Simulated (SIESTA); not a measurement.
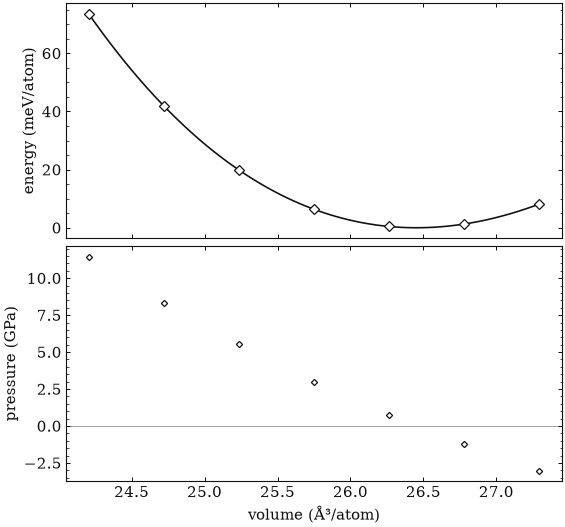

The plot gives the computed energy and pressure against volume for Te₂W, space group Pmn2_1 (No. 31).

Cell as given: a = 3.496 Å, b = 6.282 Å, c = 14.070 Å, α = 90.00°, β = 90.00°, γ = 90.00°; 12 atoms.

How it was computed, with SIESTA 5.4.2: DFT in numerical atomic orbitals with pseudopotentials, no spin polarisation; energies at scaled volumes of the given cell, shape and fractions fixed, counted from the fit's minimum, third-order Birch-Murnaghan fit. Level: PBE.

```
         setting                          value
          k mesh                          8×5×2
     occupations                    Fermi–Dirac
  smearing width                        0.05 eV
      potentials     PseudoDojo 0.4 standard NC
program settings  basis DZP, mesh cutoff 800 Ry
```

Give the values behind the plot as a table.

```tsv
volume (Å³/atom)	energy (meV/atom)	pressure (GPa)
24.21	73.59	11.46
24.72	41.98	8.30
25.24	19.85	5.52
25.75	6.31	2.96
26.27	0.46	0.77
26.78	1.30	-1.20
27.30	8.14	-3.02
```

Note: short basis over semicore shells; the atomic fractions, and in a volume scan the shape, are frozen while scaling, which makes layered, chain and framework solids too stiff.

Cost: the PBE equation of state behind this (12 atoms in its input) took 16 min (wall time) on one thread of Arm Neoverse V2. The host was shared, so the time is rough.
